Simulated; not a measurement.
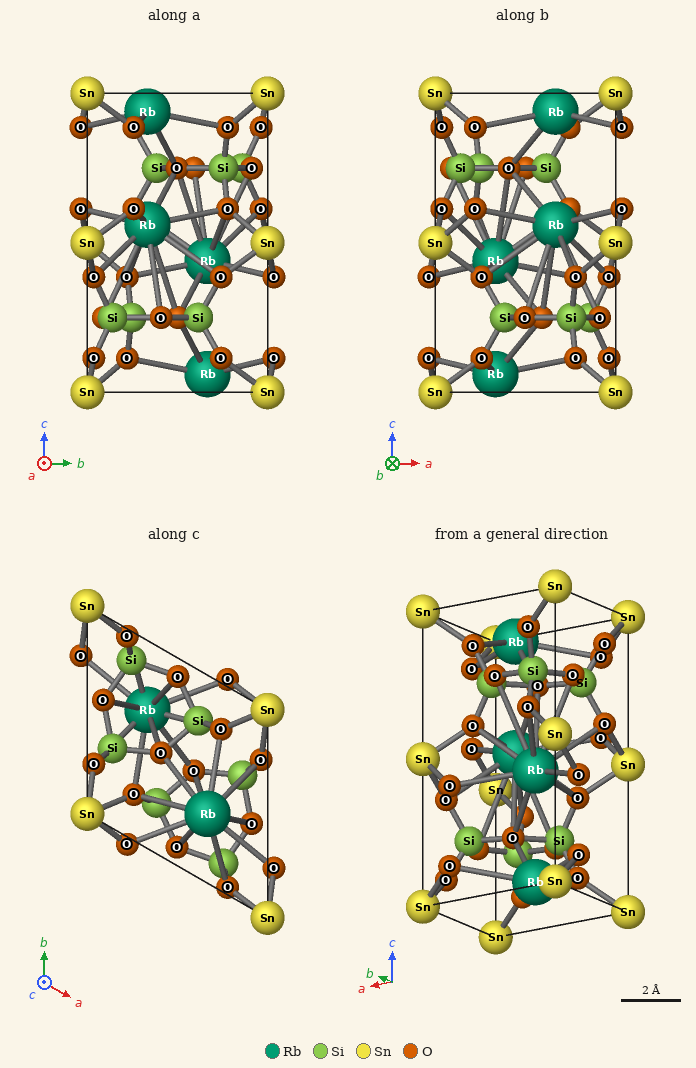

Ball-and-stick representation of a periodic structure, projected along the a axis, along the b axis, along the c axis and from a general direction. Thin lines show the conventional unit cell, with boundary atoms drawn in all their periodic places.

Cell: a = 7.10 Å, b = 7.10 Å, c = 10.20 Å, α = 90.00°, β = 90.00°, γ = 120.00°.

Bonds shown: O–Rb up to 3.72 Å, O–Si up to 2.05 Å, O–Sn up to 2.61 Å (cut-off distances).

The composition is Rb2Si3SnO9.

> To which atoms is each Si bonded?

Each Si has four O in a distorted tetrahedral arrangement at about 1.6 to 1.7 Å.

> What kind of network do the bonds form?

The bonds build a three-dimensional framework.

Its origin is a structure listed in the Materials Project. Earlier steps of the study may have refined or changed the cell and positions. It was the input of a calculation with the program.

At this level of theory the cell isn't at rest (stretched, at -5 GPa), so its distances can differ from those at equilibrium, the more so the softer the solid.

Timing: the run behind this (30 atoms in its input) took 90 s of wall time on one thread of Arm Neoverse V2. The command was `dft run input.yaml --threads 1 --pin off --max-ram 2560MiB --backend cpu --events-out ev --progress --plain --runs-dir out`. The host was shared, so the time is rough. The program was a development build.
